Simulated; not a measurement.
Start from this file.

```
Cu
1.0
     2.55619    0.00000    0.00000
     0.00000    3.61500    0.00000
     0.00000    0.00000   11.72476
Cu
8
Direct
  0.50000 0.50000 0.88153
  0.00000 0.00000 0.11847
  0.50000 0.50000 0.22748
  0.00000 0.00000 0.33649
  0.50000 0.50000 0.44550
  0.00000 0.00000 0.55450
  0.50000 0.50000 0.66351
  0.00000 0.00000 0.77252
```

> Work out the structure from the coordinates.

The element is copper. It belongs to space group Pmmn (No. 59) and has a primitive orthorhombic lattice. The cell holds eight atoms. The contacts within bonding distance build Cu layers parallel to (001).

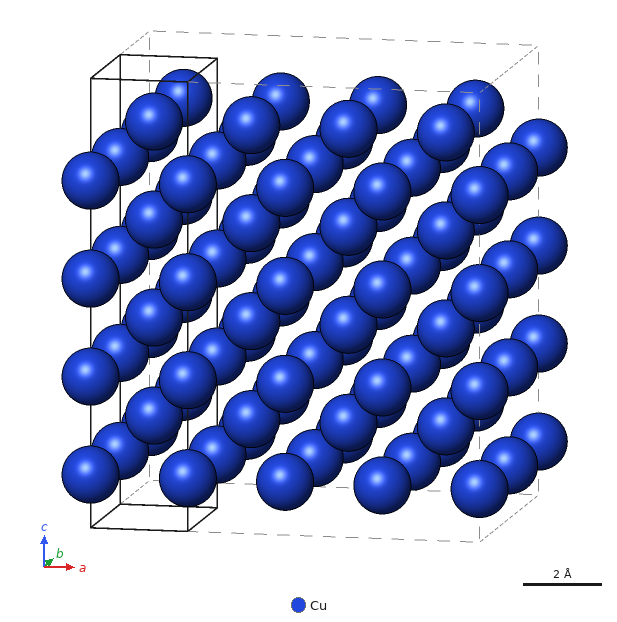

Spheres-only representation of a periodic structure, projected slightly off an axis. The picture spans 4×2×1 cells, one conventional unit cell being drawn with solid lines.

It goes back to a structure as deposited in the Crystallography Open Database. The crystal was then opened or pressed together across a cut. An electronic-structure calculation with the program was run on it.

Run time: the PBE single point behind this (8 atoms in its input) took 2.4 min on 2 threads of Intel Xeon at 2.5 GHz (Skylake/Cascade Lake), with a peak memory of 1.5 GiB. The host was shared, and the program was a development build.
